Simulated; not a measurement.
ZrO2 (space group P4_2/nmc, No. 137). Coordinates: the geometry relaxed with the program, DFT, PAW plane waves, pbe, spin-orbit.

```yaml
crystal:
  lattice:
    - [3.62099, 0.00000, 0.00000]
    - [0.00000, 3.62099, 0.00000]
    - [0.00000, 0.00000, 5.28265]
  atoms:
    - { symbol: Zr, position: [0.00000, 0.00000, 0.00000] }
    - { symbol: Zr, position: [0.50000, 0.50000, 0.50000] }
    - { symbol: O, position: [0.00000, 0.50000, 0.19278] }
    - { symbol: O, position: [0.00000, 0.50000, 0.69278] }
    - { symbol: O, position: [0.50000, 0.00000, 0.30722] }
    - { symbol: O, position: [0.50000, 0.00000, 0.80722] }
```

Bonds are taken as O–Zr below 2.7 Å; no other contact counts. The graph is simplified in the usual way: terminal and isolated atoms are pruned, two-connected atoms become edges.

What net does this leave?

The result is a binodal (4,8)-connected, three-periodic net: O is a 4-connected node; Zr is an 8-connected node, in the ratio 2:1. It is the flu net, known from fluorite. It is a single net, without interpenetration.

| node | links | point symbol | coordination sequence |
| --- | --- | --- | --- |
| O | 4 | 4⁶ | 4 22 24 82 |
| Zr | 8 | 4¹²·6¹²·8⁴ | 8 12 48 42 |

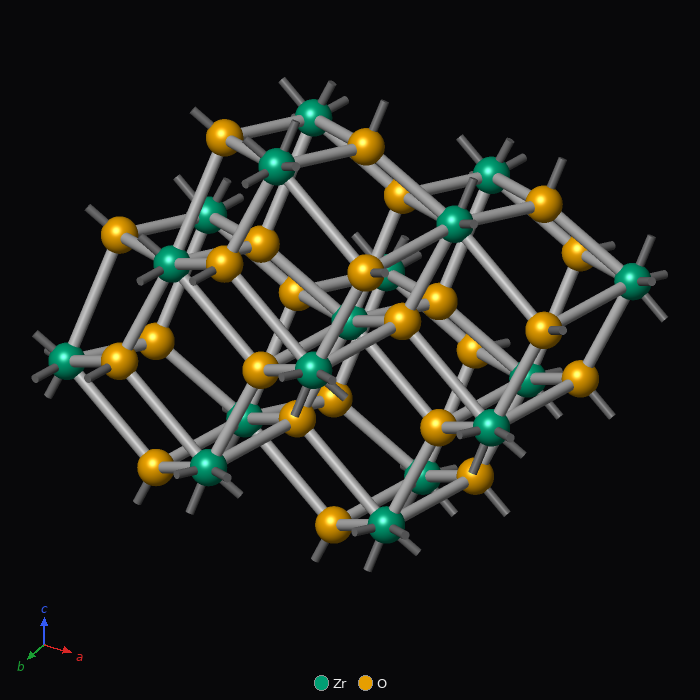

Nodes are coloured by topological kind. Short stubs are edges that leave the cut-out.

Timing: the run behind this (6 atoms in its input) took 4.3 min on 2 threads of Arm Neoverse N1, with a peak memory of 0.66 GiB. The command was `dft run input.yaml --threads 2 --pin off --max-ram 2560MiB --backend cpu --events-out ev --progress --plain --runs-dir out`. The host was shared with other jobs. The program was a development build.
